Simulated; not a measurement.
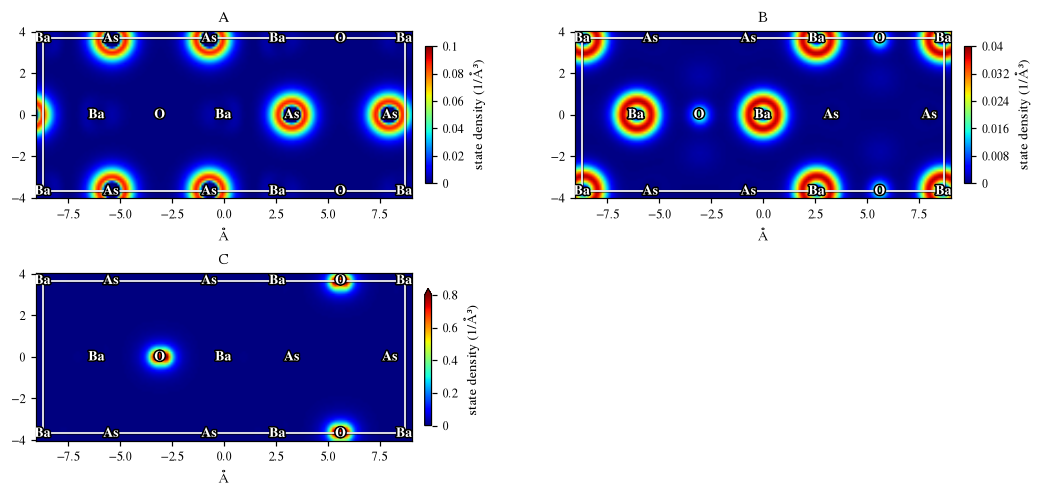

Ba4As2O: densities of the states in three energy windows, on the (110) plane of the conventional cell.

Space group I4/mmm. The cell comes from a database of computed structures, not from a measurement.

Computed with DFT PBE, scalar-relativistic, plane waves, PAW.

In a PAW calculation such maps are meaningful between the atoms, not at the nuclei.

Q: The windows, about the valence-band maximum, are −13.4 to −11.7 eV, −8.88 to −8.42 eV and −3.4 to −2.2 eV. Which panel shows which?

A: Panel A: −8.88 to −8.42 eV, a separate group of bands, mainly As 4s (90 %).
Panel B: −13.4 to −11.7 eV, a separate group of bands, mainly Ba 5p (over 95 %).
Panel C: −3.4 to −2.2 eV, the lower third of the upper valence band, mainly O 2p (90 %).
The characters are Löwdin shares on a minimal set of atomic orbitals.

Timing: of two timed runs behind this (inputs of 7 atoms), the shorter took 25 s of wall time and the longer 50 s, on 2 threads of Arm Neoverse N1. The hosts were shared with other jobs. The program was a development build.
